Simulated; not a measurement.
System: Ru, space group P6_3/mmc (No. 194).

Structure:
```
CELL_PARAMETERS angstrom
2.72003 0.00000 0.00000
-1.36001 2.35561 0.00000
0.00000 0.00000 4.29677
ATOMIC_POSITIONS crystal
Ru 0.33333 0.66667 0.25000
Ru 0.66667 0.33333 0.75000
```

Calculation: biaxial strain in the xy plane and strain along z of a crystal, fractional coordinates fixed, by plane-wave density functional theory with PAW datasets, free energies less that of the undisturbed cell. Level: PBE, no spin polarisation.

| setting | value |
| --- | --- |
| wave cutoff | 420 eV |
| k mesh | 24×24×14 |
| occupations | Gaussian |
| smearing width | 0.15 eV |
| k shift | (0, 0, 0) (mesh steps) |
| start | relaxed |

What does the calculation give for the map of the energy change over strain zz and strain xx = yy? The grid: strain zz −0.05, −0.025, 0, 0.025, 0.05 ; strain xx = yy −0.05, −0.025, 0, 0.025, 0.05.

At the origin the energy is lower than all eight neighbouring grid points, so a minimum lies at or close to the given structure. The energy change is least, 0 meV/atom, at strain zz of 0 and strain xx = yy of 0, and largest, 368 meV/atom, at strain zz of −0.05 and strain xx = yy of −0.05. Near the origin the softest direction lies along strain zz, turned by about 19° so that strain xx = yy takes the opposite sign; the curvature across the valley is 3.2 times that along it.

Energy change (meV/atom); rows strain xx = yy, columns strain zz:
```tsv
	-0.05	-0.025	0	0.025	0.05
-0.05	368	257	194	173	186
-0.025	167	84	45	44	73
0	75	17	0	17	61
0.025	69	34	35	68	126
0.05	127	113	132	179	249
```

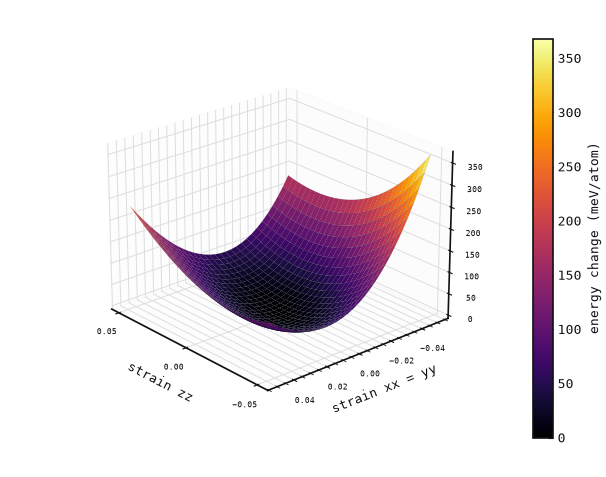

Time and hardware: 25 of the runs behind this (PBE single point; inputs of 2 atoms) took 4.9 to 26 s of wall time each (median 6.4 s), on 1 to 2 threads of Intel Xeon at 2.5 GHz (Skylake/Cascade Lake) or virtual AMD Turin (Zen 5). Launch command of the longest: `dft run input.yaml --threads 1 --pin off --max-ram 2560MiB --backend cpu --events-out ev --progress --plain --runs-dir out`. The hosts were shared, and the program was a development build.
